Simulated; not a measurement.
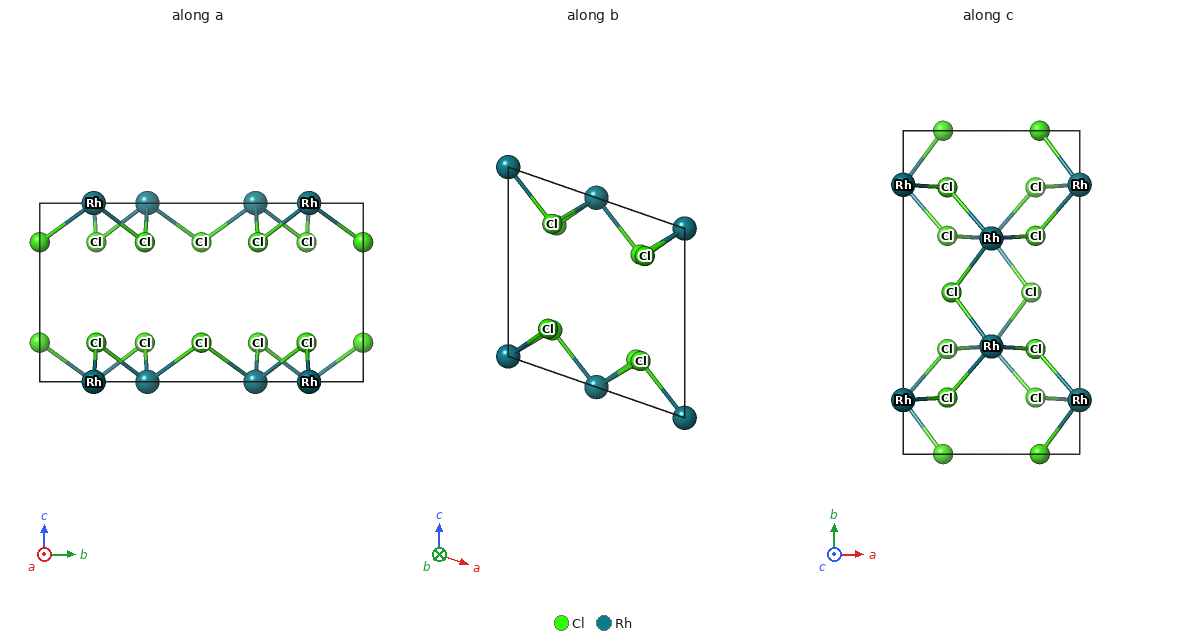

An orthographic ball-and-stick view of the structure, along the a axis, along the b axis and along the c axis. The frame is the conventional unit cell; atoms at its boundary are shown with their periodic copies.

The lattice constants are a = 5.95 Å, b = 10.30 Å, c = 6.03 Å, α = 90.00°, β = 109.20°, γ = 90.00°.

Bonding distances used: Cl–Rh up to 2.89 Å (cut-off distances).

The composition is RhCl$_{3}$.

Which of the Bravais lattices applies?

Answer. Base-centred monoclinic.

Determine the space group.

Answer. C2/m (No. 12), with Cl on 4i, Cl on 8j and Rh on 4g.

What is the topology of the bonding, in broad terms?

Answer. The contacts within bonding distance build RhCl3 layers parallel to (001).

Its origin is a structure as deposited in the Crystallography Open Database. It went into a calculation with the program.

The run behind this (8 atoms in its input) took 14 s (wall time) on 2 threads (processor not recorded). The program was a development build.
